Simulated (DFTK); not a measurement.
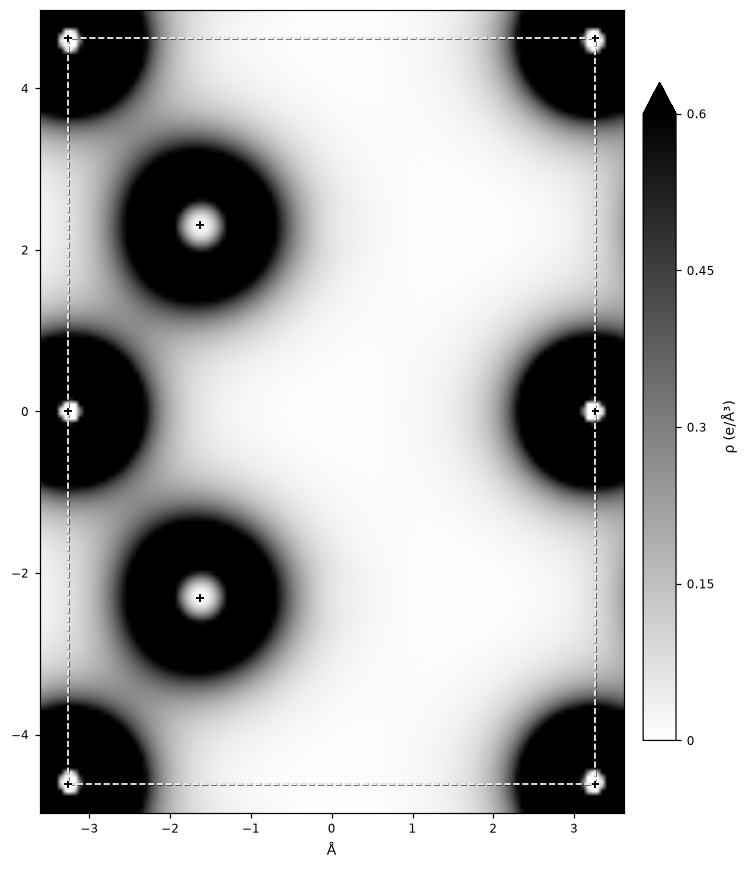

The valence charge density (pseudo) on a plane through atoms (crosses mark nuclei in the plane).

Computed with Kohn-Sham DFT of a periodic cell, PBE, dojo.nc.sr.PBE.v0_4_1.standard.upf in DFTK.

Candidates:
A. Ti2O, a = 2.92 Å, b = 2.92 Å, c = 4.71 Å, α = 90.00°, β = 90.00°, γ = 120.00°. Space group P-3m1; not relaxed (largest force 1.1 eV/Å); computed pressure about 12 GPa in this cell.
B. SiC, a = 3.08 Å, b = 3.08 Å, c = 10.07 Å, α = 90.00°, β = 90.00°, γ = 120.00°. Space group P6₃mc; a structure from a database of computed crystals, not necessarily the ambient phase; computed pressure about 4 GPa in this cell.
C. SnS, a = 6.53 Å, b = 6.53 Å, c = 6.53 Å, α = 90.00°, β = 90.00°, γ = 90.00°. Space group F-43m; a structure from a database of computed crystals, not necessarily the ambient phase.

### Which system is this?

Candidate C: SnS on the (101) plane of the conventional cell, which holds Sn and S. Sn–S (2.83 Å): the density is about 0.28 e/Å³ at the midpoint.

Time and hardware: 3 timed runs behind this (PBE single point; inputs of 2 to 8 atoms) needed 3.5 to 11 min of wall time each, on one thread of various AMD EPYC and Intel Xeon processors. Launch command: `julia --threads=1 run.jl`. The hosts were shared with other jobs, which can slow a run.
